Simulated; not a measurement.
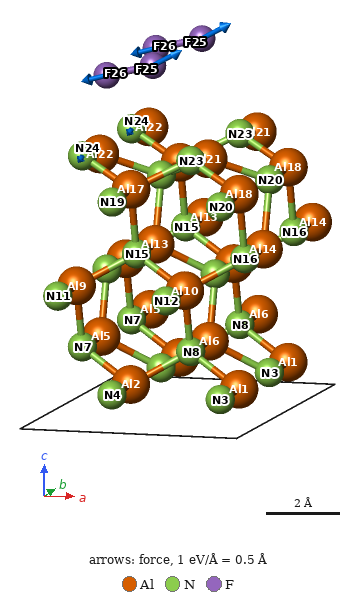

Starting geometry of a slab of composition Al$_{6}$N$_{6}$F (cut from the P6_3mc phase) with the computed forces as blue arrows. Style: ball-and-stick. Shown: the 1 × 2 repeat of the cell, outlined in the plane, without the vacuum (origin shifted), slightly off an axis.

Case: 1 F2 a cell, tilted, over a bridge Al-N site. The slab is the (1 0 0) face of AlN with F2 on it. 12 atoms are held fixed.

Level of theory: DFT PBE+D3(BJ), scalar-relativistic, plane waves, PAW.

Input file:
```yaml
crystal:
  lattice:
    - [6.2188310357, 0.0, 0.0]
    - [0.0, 4.978784563, 0.0]
    - [0.0, 0.0, 24.6338766019]
  atoms:
    - { symbol: Al, position: [0.5, 0.9984424903, 0.3247560313] }
    - { symbol: Al, position: [0.0, 0.9984424903, 0.3247560313] }
    - { symbol: "N", position: [0.5, 0.6165575097, 0.3247560313] }
    - { symbol: "N", position: [0.0, 0.6165575097, 0.3247560313] }
    - { symbol: Al, position: [0.75, 0.4984424903, 0.3611941022] }
    - { symbol: Al, position: [0.25, 0.4984424903, 0.3611941022] }
    - { symbol: "N", position: [0.75, 0.1165575097, 0.3611941022] }
    - { symbol: "N", position: [0.25, 0.1165575097, 0.3611941022] }
    - { symbol: Al, position: [0.75, 0.9984424903, 0.4340702441] }
    - { symbol: Al, position: [0.25, 0.9984424903, 0.4340702441] }
    - { symbol: "N", position: [0.75, 0.6165575097, 0.4340702441] }
    - { symbol: "N", position: [0.25, 0.6165575097, 0.4340702441] }
    - { symbol: Al, position: [0.0, 0.4965143249, 0.4685423016] }
    - { symbol: Al, position: [0.5, 0.4965143249, 0.4685423016] }
    - { symbol: "N", position: [0.0, 0.1162351766, 0.4694490072] }
    - { symbol: "N", position: [0.5, 0.1162351766, 0.4694490072] }
    - { symbol: Al, position: [0.0, 1.0043883715, 0.5460967599] }
    - { symbol: Al, position: [0.5, 1.0043883715, 0.5460967599] }
    - { symbol: "N", position: [0.0, 0.6226809239, 0.5434479976] }
    - { symbol: "N", position: [0.5, 0.6226809239, 0.5434479976] }
    - { symbol: Al, position: [0.25, 0.4727364369, 0.569203575] }
    - { symbol: Al, position: [0.75, 0.4727364369, 0.569203575] }
    - { symbol: "N", position: [0.25, 0.1199543139, 0.5779011099] }
    - { symbol: "N", position: [0.75, 0.1199543139, 0.5779011099] }
    - { symbol: F, position: [1.0943459297, 1.0345407516, 0.6867187371] }
    - { symbol: F, position: [0.875, 1.0621713427, 0.672486304] }
basis:
  ecutwfc: 420
kpoints:
  mp_grid: { grid: [3, 3, 1] }
hamiltonian:
  xc: pbe
  dispersion: d3bj
scf:
  occupations: { method: gaussian, width: 0.05 }
output:
  forces: true
  eigenvalues: true
relax:
  adjacent_minimum: "off"
  f_tol: 0.04
  max_steps: 100
  constraints: [{ sites: [0, 1, 2, 3, 4, 5, 6, 7, 8, 9, 10, 11] }]
efield:
  axis: 3
  dipole_correction: true
  ramp_width: 0.04
```

Run as
```bash
dft run input.yaml --threads 4 --pin off --max-ram 10240MiB --backend cpu --events-out ev --progress --plain --runs-dir out
```

### Is this structure relaxed? If not, where do the atoms go?

It isn't relaxed: the largest force vector, on F25, is 2.02 eV/Å. The final displacements have little in common with the starting forces (cosine between the two patterns −0.20). Over 29 geometry steps the energy falls by 5.460 eV per cell of the calculation. Largest force component: 1.7 eV/Å at the start, 0.037 eV/Å at the end. The atom that moves furthest is F25 (3.50 Å at 76° to the normal (−c side)). Largest moves by element: F 3.50 Å, Al 0.42 Å, N 0.18 Å. The cell stays as it was. Among the contacts that change: Al22–F25 4.560 → 1.671 Å, F25–F26 1.415 → 2.478 Å, N24–F26 2.473 → 1.495 Å, Al22–N24 1.769 → 1.928 Å. New bonds form, among them: Al22–F25 (4.56 → 1.67 Å), N24–F26 (2.47 → 1.50 Å). Bonds break, among them: F25–F26 (1.42 → 2.48 Å). Among the angles between lasting bonds that change: N20–Al22–N24 116.4° → 101.5°, N19–Al22–N24 116.4° → 101.6°, Al14–N20–Al22 101.3° → 113.6°. The run took 7 min on 4 threads of Arm Neoverse V1, on a shared host, peak memory 1.7 GiB.

Limits of the set-up: the periodic images lie only 5.0 Å apart, so the values are limited by the cell's size.
